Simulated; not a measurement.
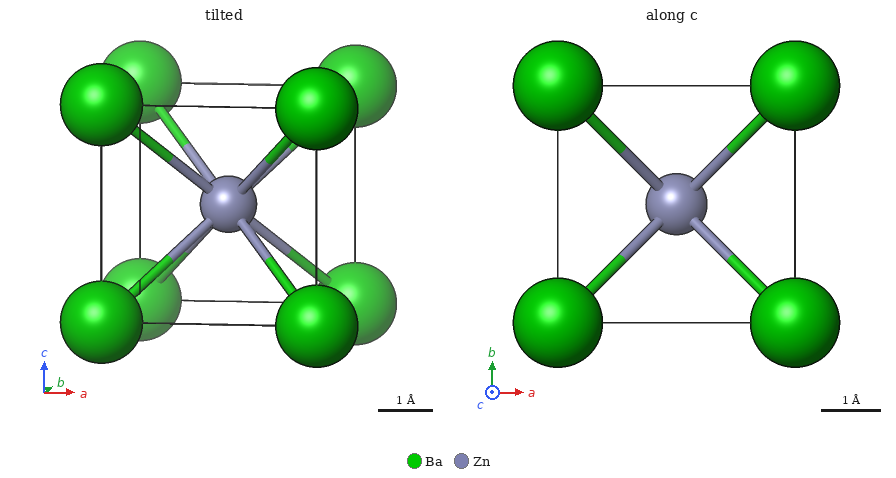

The image is a ball-and-stick drawing of a crystal, viewed slightly off an axis and along the c axis. The frame is the conventional unit cell; atoms at its boundary are shown with their periodic copies. Cell: a = 4.08 Å, b = 4.08 Å, c = 4.08 Å, α = 90.00°, β = 90.00°, γ = 90.00°.

The structure was taken from a structure listed in the Materials Project. Earlier steps of the study may have refined or changed the cell and positions. It was run through an electronic-structure code as a DFT input.

### In words:

It has the composition BaZn. The symmetry is that of Pm-3m (No. 221), on a primitive cubic lattice. The structure is of the kind named caesium chloride (CsCl, B2) type. It has 2 atoms to the cell (1 Ba, 1 Zn). Ba is linked to eight Zn in a cubic arrangement at about 3.5 Å. The Zn atoms are each bonded to eight Ba in a cubic arrangement at about 3.5 Å. The bonds build a three-dimensional framework.

Electronic-structure method: unnamed code, DFT r2SCAN, scalar-relativistic, plane waves, PAW. Parameters: E_cut = 500 eV, a 10×10×10 grid in reciprocal space, Gaussian smearing of 0.1 eV, no spin polarisation.

### Is it conducting or gapped at this level?

A metal: bands cross the Fermi level.

### How charged are the atoms, by the Bader scheme?

Ba +1.04 e; Zn -1.04 e.

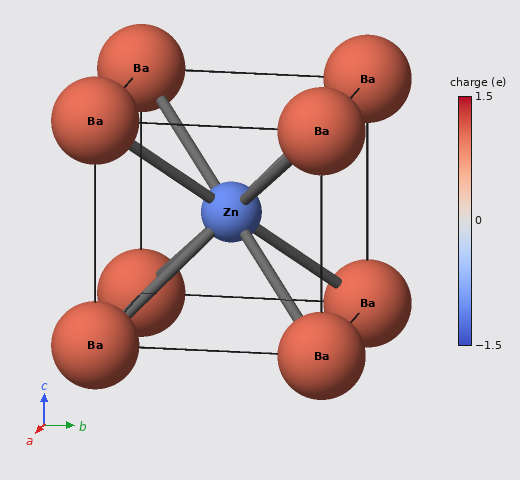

The atoms coloured by those charges. The run's cell of 2 atoms is drawn.

### Does this geometry sit at a stationary point of the energy?

Yes. All forces vanish to within 0.01 eV/Å. The pressure is 0.0 GPa, close to zero.

The r2SCAN single point behind this (2 atoms in its input) took 17 s on one thread of Intel Xeon 6975P-C (Granite Rapids). Launch command: `dft run input.yaml --threads 1 --pin off --max-ram 2560MiB --backend cpu --events-out ev --progress --plain --runs-dir out`. The host was shared, and the program was a development build.
